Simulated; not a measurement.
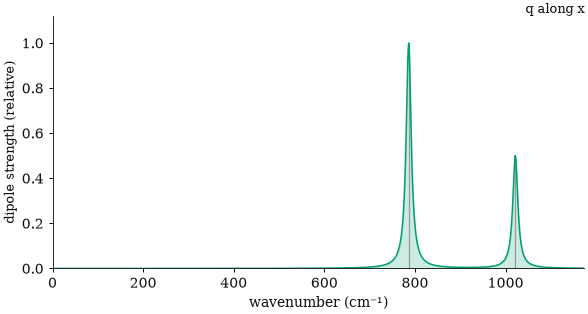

Polar optical modes, transverse and longitudinal, approaching the zone centre along x for AlN, space group F-43m (No. 216). Lines are broadened by Lorentzians of 13 cm⁻¹ full width; the spectrum is scaled to its strongest line.

The transverse (TO, twofold) lines lie at 786.0 and the longitudinal (LO) ones at 1021.4 cm⁻¹, the same along x, y and z by the cubic symmetry.

Computed with an electronic-structure code: optical phonons of an insulator on the approach to the zone centre along x, y and z with the field of polar modes, imaginary frequencies are negative, field response on a mesh refined by the program; plane waves with PAW datasets. Level: PBE, no spin polarisation.

wave cutoff 420 eV; k mesh 10×10×10; occupations fixed; pressure 40 GPa.

Structure:
```
CELL_PARAMETERS angstrom
0.00000 2.09137 2.09137
2.09137 0.00000 2.09137
2.09137 2.09137 0.00000
ATOMIC_POSITIONS crystal
Al 0.00000 0.00000 0.00000
N 0.75000 0.75000 0.75000
```

Input of the run:
```
crystal:
  lattice:
    - [0.0, 2.0913710329, 2.0913710329]
    - [2.0913710329, 0.0, 2.0913710329]
    - [2.0913710329, 2.0913710329, 0.0]
  atoms:
    - { symbol: Al, position: [0.0, 0.0, 0.0] }
    - { symbol: "N", position: [0.75, 0.75, 0.75] }
basis:
  ecutwfc: 420
kpoints:
  mp_grid: { grid: [10, 10, 10] }
hamiltonian:
  xc: pbe
scf:
  occupations: { method: fixed }
output:
  eigenvalues: true
phonons:
  method: dfpt
  dielectric: true
  rigid_motions: translations
  eigenvectors: true
```

Command:
```bash
dft run input.yaml --threads 1 --pin off --max-ram 3072MiB --backend cpu --events-out ev --progress --plain --runs-dir out
```

The PBE phonon run behind this took 28 s on one thread of Intel Xeon Platinum 8259CL (Skylake/Cascade Lake), with a peak memory of 0.49 GiB. The host was shared with other jobs. The program was a development build.
